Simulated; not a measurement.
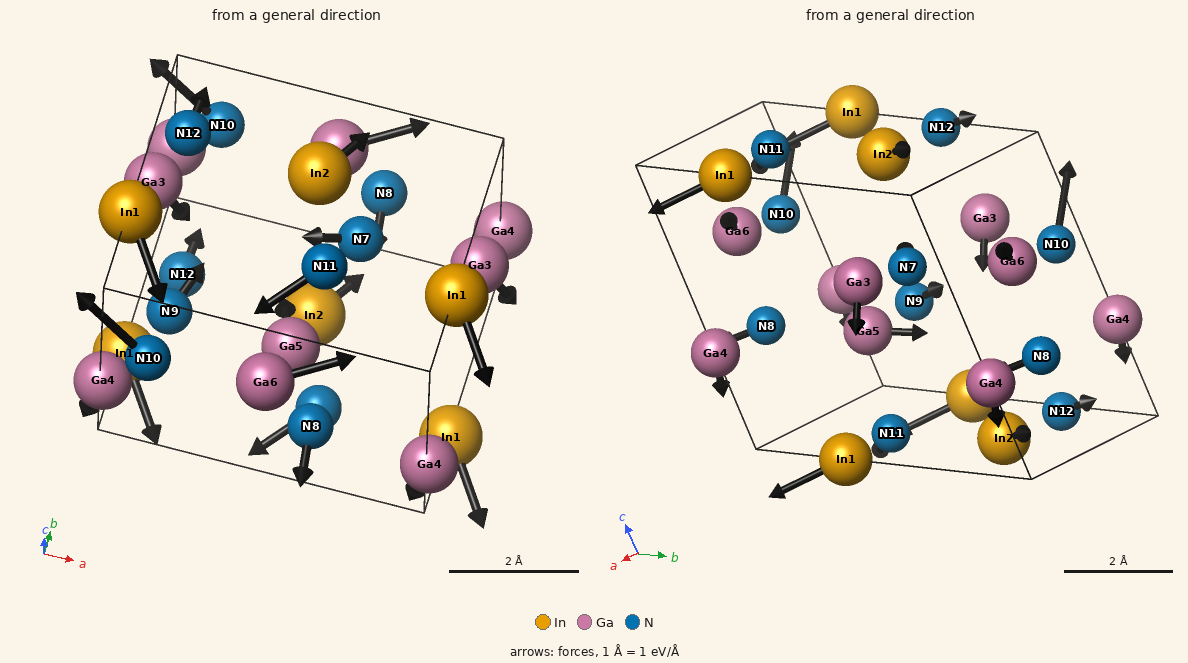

Spheres-only drawing of the structure, looking from two general directions. The frame is the cell (the run's own, in a reduced setting); atoms at its boundary are shown with their periodic copies. The arrows are the computed forces on the atoms.

System: InGa₂N₃. All computed values are from DFT PBE, scalar-relativistic, plane waves, PAW. Settings: a basis cut at 420 eV, k-points about 0.22 Å⁻¹ apart, Gaussian smearing of 0.05 eV, no spin polarisation.

> Is the structure at a minimum of the energy?

No. The atoms still feel forces of up to about 1.5 eV/Å, far above a usual threshold of 0.01 to 0.03 eV/Å.

> Name the atom under the greatest force.

N10, about 1.5 eV/Å.

The initial geometry was a structure listed in the Materials Project. The cell was then strained or its atoms displaced on purpose. It was run through an electronic-structure code as a DFT input.

Run time: the PBE single point behind this (12 atoms in its input) needed 68 s on 2 threads of AMD EPYC 7R43 (Zen 3), with a peak memory of 1 GiB. The host was shared, so the time is rough. The program was a development build.
